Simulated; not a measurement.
Consider CdSe.

```cif
data_structure
_symmetry_space_group_name_H-M 'P 1'
_symmetry_Int_Tables_number 1
_cell_length_a 4.4268
_cell_length_b 4.4268
_cell_length_c 7.2244
_cell_angle_alpha 90.000
_cell_angle_beta 90.000
_cell_angle_gamma 120.000
_cell_volume 122.60
loop_
_atom_site_label
_atom_site_type_symbol
_atom_site_fract_x
_atom_site_fract_y
_atom_site_fract_z
_atom_site_occupancy
Cd1 Cd 0.33333 0.66667 0.00458 1
Cd2 Cd 0.66667 0.33333 0.50458 1
Se1 Se 0.33333 0.66667 0.38042 1
Se2 Se 0.66667 0.33333 0.88042 1
```

Space group P6₃mc; changed on purpose from its base cell (volume × 1.03, shape and atoms relaxed).

Theory: DFT PBE, scalar-relativistic, plane waves, PAW.

### What will maps of the valence pseudo-density and electron localisation function show?

Cd–Se (2.72 Å): ρ at the midpoint is about 0.34 e/Å³; the ELF is about 0.40 at the midpoint and 0.15 at its lowest between the atoms.

### Does the calculation make it a metal, or give it a gap?

It is gapped, with a Kohn–Sham gap of 0.48 eV on the k-point mesh (the band edges may lie off the mesh, which would make the gap smaller).

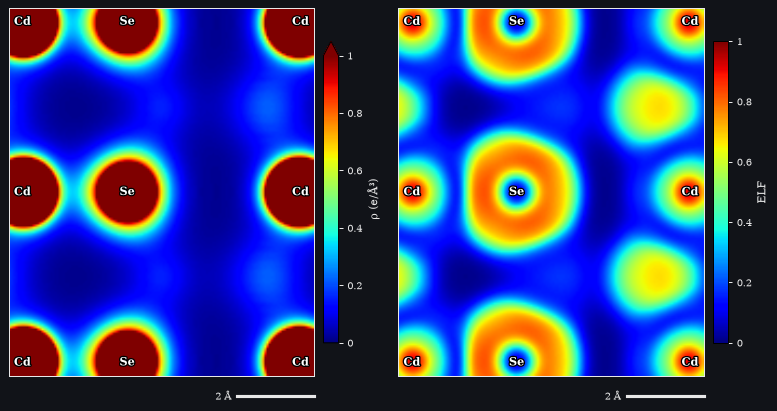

Computed valence pseudo-density and electron localisation function on the (11̄0) plane of the conventional cell, in this order. 

Core electrons are frozen (PAW), and the valence fields are smoothed inside the atomic spheres.

A run of the PBE fixed-volume relaxation behind this (4 atoms in its input) took 69 s (wall time) on one thread of Arm Neoverse V2, with a peak memory of 0.55 GiB. Command: `dft run input.yaml --threads 1 --pin off --max-ram 2560MiB --backend cpu --events-out ev --progress --plain --runs-dir out`. The host was shared, and the program was a development build.
